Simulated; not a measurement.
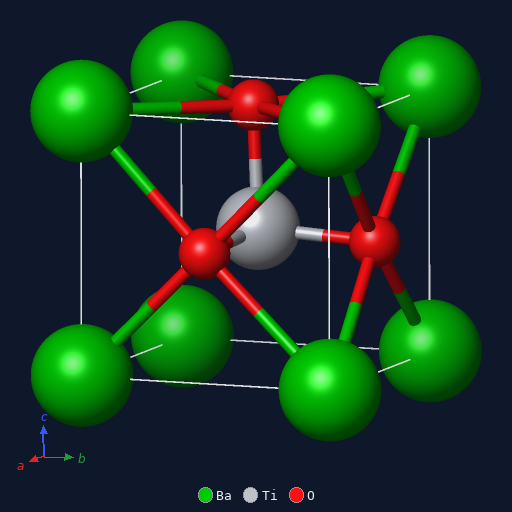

System: BaTiO₃, space group R3m (No. 160). The picture shows the cell.

The given structure:
```yaml
crystal:
  lattice:
    - [2.86307, 1.65299, 2.35630]
    - [-2.86307, 1.65299, 2.35630]
    - [0.00000, -3.30599, 2.35630]
  atoms:
    - { symbol: Ba, position: [0.00495, 0.00495, 0.00495] }
    - { symbol: Ti, position: [0.51919, 0.51919, 0.51919] }
    - { symbol: O, position: [0.48839, 0.48839, 0.97777] }
    - { symbol: O, position: [0.48839, 0.97777, 0.48839] }
    - { symbol: O, position: [0.97777, 0.48839, 0.48839] }
```

Calculation: deformation of a crystal at fixed volume, lengths along the axis scaled against those across it, fractional coordinates fixed, by plane-wave density functional theory with PAW datasets, free energies less that of the undisturbed cell; scalar-relativistic. Level: PBE, no spin polarisation.

wave cutoff 420 eV; k mesh 6×6×6; occupations Gaussian; smearing width 0.05 eV; k shift (0, 0, 0) (mesh steps); start relaxed; path axial; axis direction (0, 0, 1) (Cartesian unit vector).

Describe the result: the energy change against relative axial ratio. The relative axial ratio takes the values 0.80, 0.85, 0.92, 0.96, 1.00, 1.05, 1.10, 1.20, 1.30.

The energy change is 291 meV/atom at relative axial ratio 0.80 and 366 meV/atom at 1.30; the lowest computed point is at relative axial ratio 1.00 (0 meV/atom).

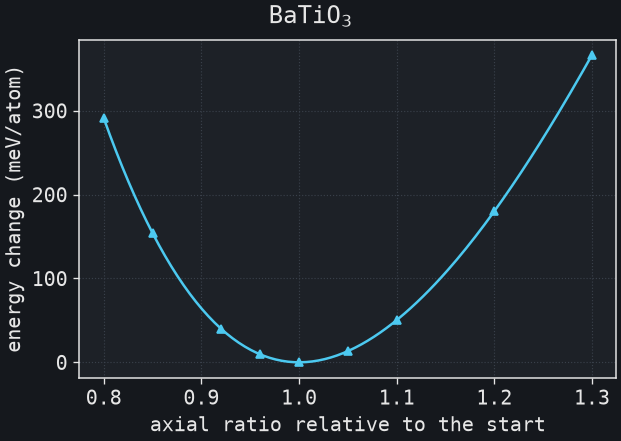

Note: the atomic fractions, and in a volume scan the shape, are frozen while scaling, which makes layered, chain and framework solids too stiff.

Timing: 9 of the runs behind this (PBE single point; inputs of 5 atoms) took 4.5 to 6.8 s of wall time each (median 4.9 s), on one thread of Arm Neoverse V2. Launch command: `dft run input.yaml --threads 1 --pin off --max-ram 2560MiB --backend cpu --events-out ev --progress --plain --runs-dir out`. The hosts were shared with other jobs. The program was a development build.
